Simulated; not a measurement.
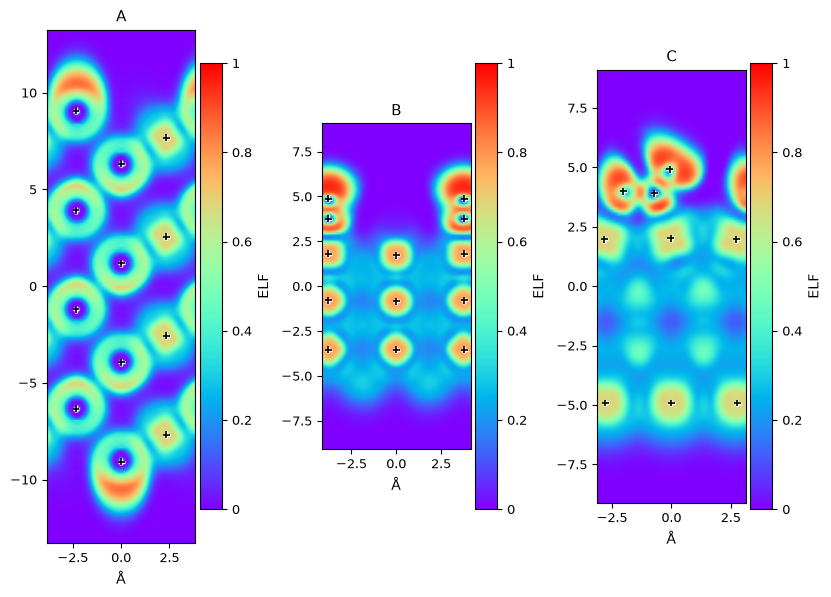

The electron localisation function of 3 systems, each on a plane through atoms (crosses mark nuclei in the plane).

Computed with DFT PBE+D3(BJ), scalar-relativistic, plane waves, PAW.

System 1: Rh$_{12}$N (slab), the (100) plane of the calculation cell, a cut from vacuum to vacuum. Relaxed with some atoms or directions held in place (force components of up to 1.0 eV/Å remain); computed without spin polarisation.

System 2: Te$_{2}$Pt (slab), the (110) plane of the calculation cell, a cut from vacuum to vacuum. 

```xyz
12
Lattice="4.0337 0.0000 0.0000 -2.0168 3.4933 0.0000 0.0000 0.0000 62.0070" Properties=species:S:1:pos:R:3 pbc="T T T"
Te    2.0168    1.1644   21.9356
Pt    0.0000    0.0000   23.3301
Te    0.0000    2.3288   24.6806
Te    2.0168    1.1644   27.0760
Pt    0.0000    0.0000   28.4420
Te    0.0000    2.3288   29.8148
Te    2.0168    1.1644   32.1922
Pt    0.0000    0.0000   33.5650
Te    0.0000    2.3288   34.9310
Te    2.0168    1.1644   37.3263
Pt    0.0000    0.0000   38.6769
Te    0.0000    2.3288   40.0714
```

System 3: Pt$_{16}$NO$_{2}$ (slab), the (010) plane of the calculation cell, a cut from vacuum to vacuum. Relaxed with some atoms or directions held in place (force components of up to 0.4 eV/Å remain); computed without spin polarisation.

Question: Match each panel to its system.

Answer: Panel A is system 2, Te$_{2}$Pt: the plane holds Te and Pt. Te–Pt (2.69 Å): the ELF is about 0.55 at the midpoint. Panel B is system 1, Rh$_{12}$N: the plane holds Rh and N. N–N (1.12 Å): the ELF peaks at about 0.85 between the atoms. Panel C is system 3, Pt$_{16}$NO$_{2}$: the plane holds Pt, N and O. N–O (1.20 Å): the ELF peaks at about 0.80 between the atoms.

Wall-clock times: PBE+D3(BJ) cell relaxation (12 atoms), 3.8 min on 8 threads; PBE+D3(BJ) relaxation (2 runs, 19 to 26 atoms), 15 to 31 min each on 4 to 8 threads. They ran on various Arm Neoverse and Intel Xeon processors. Launch command of the longest: `dft run input.yaml --threads 4 --pin off --max-ram 10240MiB --backend cpu --events-out ev --progress --plain --runs-dir out`. This isn't a like-for-like benchmark. The hosts were shared with other jobs. The program was a development build.
